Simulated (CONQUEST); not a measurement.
**Density-of-states run, with input and output: SrC$_{2}$**

The run: density-of-states run of SrC$_{2}$ (I4/mmm, 6 atoms in the cell). Method and program: Kohn-Sham DFT of a periodic cell, LDA, PseudoDojo NC LDA, no spin polarisation (CONQUEST 1.3).

The structure derives from an entry of the Crystallography Open Database.

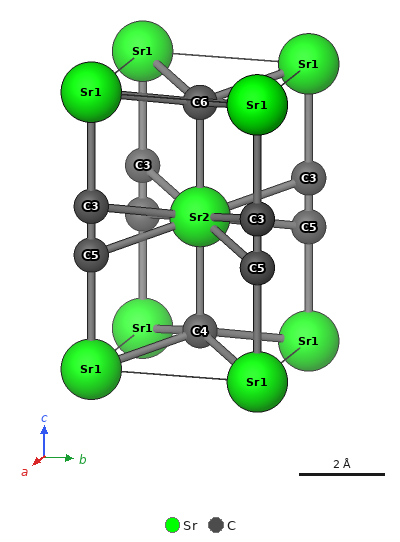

*The input geometry (ball-and-stick view of the cell of the calculation, seen slightly off an axis; atoms are numbered from 1 in the order of the input).*

Near neighbours in the crystal (not all of them lie inside the picture): Sr has 10 C at 2.79 to 2.97 Å; C has 1 C at 1.19 Å and 5 Sr at 2.79 to 2.97 Å.

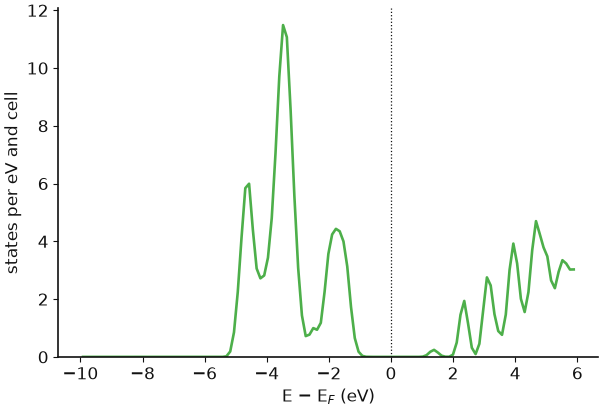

*Density of states from the levels on the mesh of the run, whose fine structure reflects that mesh, with energies from the Fermi level of the run.*

At the top of the window the curve may fall because the computed bands end.

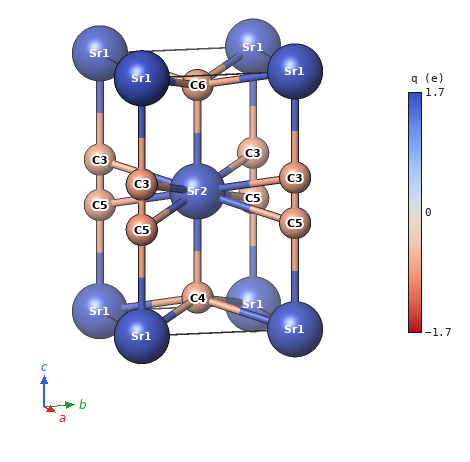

*Mulliken charges, as the colour of each atom (ball-and-stick view of the cell of the calculation, seen slightly off an axis; atoms are numbered from 1 in the order of the input).*

By element: Sr +1.59 and C −0.80 e.

The input that produced these results follows, with the program's output.

The input
```
IO.Title SrC2
IO.Coordinates coords.dat
IO.FractionalAtomicCoords F
IO.Iprint 2
IO.Iprint_init 1
General.NumberOfSpecies 2
General.PseudopotentialType hamann
AtomMove.TypeOfRun static
AtomMove.FullStress T
Grid.GridCutoff 80
DM.SolutionMethod diagon
Diag.MPMesh T
Diag.GammaCentred T
Diag.MPMeshX 4
Diag.MPMeshY 4
Diag.MPMeshZ 3
Diag.kT 0.00099223
minE.SCTolerance 1e-6
SC.MaxIters 100
IO.AtomChargeOutput T
IO.writeDOS T
IO.write_proj_DOS T
IO.DumpChargeDensity T
IO.DumpTotPot T
%block ChemicalSpeciesLabel
1 87.620 Sr
2 12.010 C
%endblock
```

Launched with:
```bash
Conquest, then PostProcessCQ with the Process lines added to Conquest_input
```

Output
```
Simulation cell dimensions:     7.7749 a0 x     7.7749 a0 x    12.7859 a0

      Atomic coordinates (a0)
         Atom         X         Y         Z  Species
            1    0.0000    0.0000    0.0000        1
            2    3.8875    3.8875    6.3929        1
            3    0.0000    0.0000    7.5181        2
            4    3.8875    3.8875    1.1252        2
            5    0.0000    0.0000    5.2678        2
            6    3.8875    3.8875   11.6607        2

         Monkhorst-Pack mesh:   4 x   4 x   3 gamma-centred
        This calculation includes non-local pseudopotentials,
         with a maximum core radius of     10.09830799

    Job title: SrC2
    Job to be run: static calculation

    Ground state search:
      Support functions represented with PAO basis
      1:1 PAO to SF mapping
      Non-spin-polarised electrons
      Solving for the K matrix using diagonalisation
      Using Fermi-Dirac smearing

    Integration grid size:     32 x   32 x   60

    Integration grid spacing:  0.243 a0 x 0.243 a0 x 0.213 a0

    Number of species:  2
    --------------------------------------------------------
    |   #  mass (au)  Charge (e)  SF Rad (a0)  NSF  Label  |
    --------------------------------------------------------
    |   1     87.620      10.000       10.448    6  Sr     |
    |   2     12.010       4.000        6.560    8  C      |
    --------------------------------------------------------
          SCF tolerance:                 0.00000100
          SCF iterations:               100

    LibXC version:  6. 2. 2
    Using the LDA functional Slater exchange
    Using the LDA functional Perdew & Wang

           radial cut-off to be used is taken to be max PAO cut-off radius for this species:   10.098308

           greatest ang. mom. for making density from PAOs:  1

           radial cut-off to be used is taken to be max PAO cut-off radius for this species:    6.247137

           greatest ang. mom. for making density from PAOs:  1
    Minimum blocs/proc is      960. Maximum blocs/proc is      960
    set_atom_dens: In set_atomic_density, electrons :      36.000000000000
 matrix_size & matrix_size_padH =           44          44

    Screened ion int: energy:     -62.019364462226 Ha

    new_SC_potl: Starting.  Tolerance:  0.10000E-05

    PulayMixSC: Starting Pulay mixing, A_up =  0.500 A_dn =  0.500
    PulayMixSC: Spin non-polarised calculation.
          Harris-Foulkes Energy            :       -92.708738723331535 Ha
          (TS=0 as O(N) or entropic contribution is negligible)
          DFT Total Energy                 :       -92.212364040390753 Ha
          Total number of electrons        :        36.000000000000512
    PulayMixSC: Pulay iteration     1 residual:              0.81544E-02
          Harris-Foulkes Energy            :       -92.456326290453077 Ha
          (TS=0 as O(N) or entropic contribution is negligible)
          DFT Total Energy                 :       -92.451373400247377 Ha
          Total number of electrons        :        36.000023293713717
    PulayMixSC: Pulay iteration     2 residual:              0.23444E-02
          Harris-Foulkes Energy            :       -92.452830095475051 Ha
          (TS=0 as O(N) or entropic contribution is negligible)
          DFT Total Energy                 :       -92.451701768302826 Ha
          Total number of electrons        :        36.000031393117659
    PulayMixSC: Pulay iteration     3 residual:              0.11566E-02
          Harris-Foulkes Energy            :       -92.451764192904761 Ha
          (TS=0 as O(N) or entropic contribution is negligible)
          DFT Total Energy                 :       -92.451761302426121 Ha
          Total number of electrons        :        36.000040821135102
    PulayMixSC: Pulay iteration     4 residual:              0.30930E-04
          Harris-Foulkes Energy            :       -92.451761886263668 Ha
          (TS=0 as O(N) or entropic contribution is negligible)
          DFT Total Energy                 :       -92.451761543420517 Ha
          Total number of electrons        :        36.000041582990420
    PulayMixSC: Pulay iteration     5 residual:              0.68309E-05
          Harris-Foulkes Energy            :       -92.451761720250005 Ha
          (TS=0 as O(N) or entropic contribution is negligible)
          DFT Total Energy                 :       -92.451761715553971 Ha
          Total number of electrons        :        36.000041635771431
    PulayMixSC: Pulay iteration     6 residual:              0.88921E-06
    PulayMixSC: Reached SCF tolerance of  0.88921E-06 after      6 iterations
      | Number of electrons      =        36.000042
      |* band energy as 2Tr[K.H] =       -25.647040788868882 Ha
      |  screened ion-ion energy =       -62.019364462225745 Ha
      |  Ha correction           =        -1.272971650728043 Ha
      |  XC correction           =        -3.512329868544574 Ha
      |* Harris-Foulkes energy   =       -92.451761720250005 Ha
      |* DFT total energy        =       -92.451761715553971 Ha
      |  estimated accuracy      =        -0.000000004696034 Ha
    get_E_and_F: Change in energy during last step of electronic optimisation:  0.16601E-06

    BIBLIOGRAPHY: Please consider citing the following references in the conquest.bib file

    CONQUEST:         Bowler2002pt, Miyazaki2004, Nakata2020
    Basis:            Bowler2019
    DM:               Bowler:2006xr
    Pseudopotentials: Hamann2013, Bowler2019
    XC references from LibXC:
      P. A. M. Dirac.,  Math. Proc. Cambridge Philos. Soc. 26, 376 (1930)
```

File coords.dat
```
    7.7749001945     0.0000000000     0.0000000000
    0.0000000000     7.7749001945     0.0000000000
    0.0000000000     0.0000000000    12.7858869592
6
  0.0000000000   0.0000000000   0.0000000000 1 T T T
  3.8874500973   3.8874500973   6.3929434796 1 T T T
  0.0000000000   0.0000000000   7.5181015320 2 T T T
  3.8874500973   3.8874500973   1.1251580524 2 T T T
  0.0000000000   0.0000000000   5.2677854272 2 T T T
  3.8874500973   3.8874500973  11.6607289068 2 T T T
```

File PostProcessCQ.log
```
CONQUEST charge density conversion and STM image simulation

D. R. Bowler (UCL) and A. Nakata (NIMS)

  Creating projected density of states (pDOS); also generating DOS

  Calculating density of states (DOS)
    Reading k-points from eigenvalues file, not setting from input file
    Fermi level:     -0.23226 Ha   (=    -6.320 eV)
  Reading bands between   -0.100E+13Ha and    0.100E+13Ha
  Bands     1 to    44 were written out by CONQUEST
  DOS lower limit set by user:     -1.03230 Ha
  DOS upper limit set by user:      0.26770 Ha
  Sigma set by user:     0.005000 Ha
  Dividing DOS into   301 bins of width     0.004467 Ha
 iDOS_low is    1.9999999993999984
  DOS between      -1.052 Ha and Ef integrates to       32.000 electrons
  DOS between      -1.052 Ha and       0.288 Ha integrates to       46.595 electrons

  Calculating projected density of states (DOS)
    Resolving in l
    Producing pDOS for all atoms in cell
  Opening block file: hilbert_make_blk.dat
  Original run on        1 processors
  Results of integrating pDOS between      -1.052 and       0.288 Ha (electrons per atom).
       Atom       Total        l=0        l=1        l=2
          1       6.415      0.423      5.991
          2       6.415      0.423      5.991
          3       4.793      1.612      3.180
          4       4.793      1.612      3.180
          5       4.793      1.612      3.180
          6       4.793      1.612      3.180
  Integrated pDOS:      32.000 electrons
```

Results in brief

- outcome: converged
- space group (tolerance 0.01 Å): I4/mmm (139)
- electrons treated: 36
- free energy: −2515.7406 eV
- Fermi energy of the self-consistent step: −6.320 eV
- gap on the k-point mesh: 2.54 eV
- hardware: 1 thread of Intel Xeon @ 2.50GHz (Skylake/Cascade Lake), 16 GiB of memory available, shared host
- wall time: 21 s
- peak memory: 0.28 GiB

Remarks

Points of doubt noted for this run: small atomic basis.
